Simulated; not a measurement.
Given this structure:

```
Bi Te
1.0
     6.47000    0.00000    0.00000
     0.00000    6.47000    0.00000
     0.00000    0.00000    6.47000
Bi Te
4 4
Direct
  0.00000 0.00000 0.00000
  0.00000 0.50000 0.50000
  0.50000 0.00000 0.50000
  0.50000 0.50000 0.00000
  0.00000 0.00000 0.50000
  0.00000 0.50000 0.00000
  0.50000 0.00000 0.00000
  0.50000 0.50000 0.50000
```

Work out the structure from the coordinates.

Answer. The structure is one of BiTe. Space group: Fm-3m (No. 225). Lattice: face-centred cubic. The arrangement is known as rock salt (NaCl type). Cell content 4 Bi, 4 Te; Z = 4. Bi is linked to six Te in an octahedral arrangement at 3.23 Å. Each Te atom is coordinated by six Bi in an octahedral arrangement at 3.23 Å. The bonds build a three-dimensional framework.

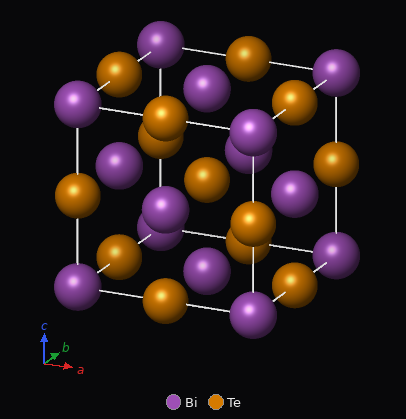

A spheres-only rendering, viewed slightly off an axis. One conventional unit cell is outlined, and atoms on its boundary appear in each equivalent place.

Origin of the cell: a structure as deposited in the Crystallography Open Database. Earlier steps of the study may have refined or changed the cell and positions. An electronic-structure calculation with the program was run on it.

The PBEsol single point behind this (16 atoms in its input) took 7.7 s on 4 threads (processor not recorded). The command was `dft run input.yaml --threads 4 --pin off --max-ram 5120MiB --backend cpu --events-out ev --progress --plain --runs-dir out`. The program was a development build.
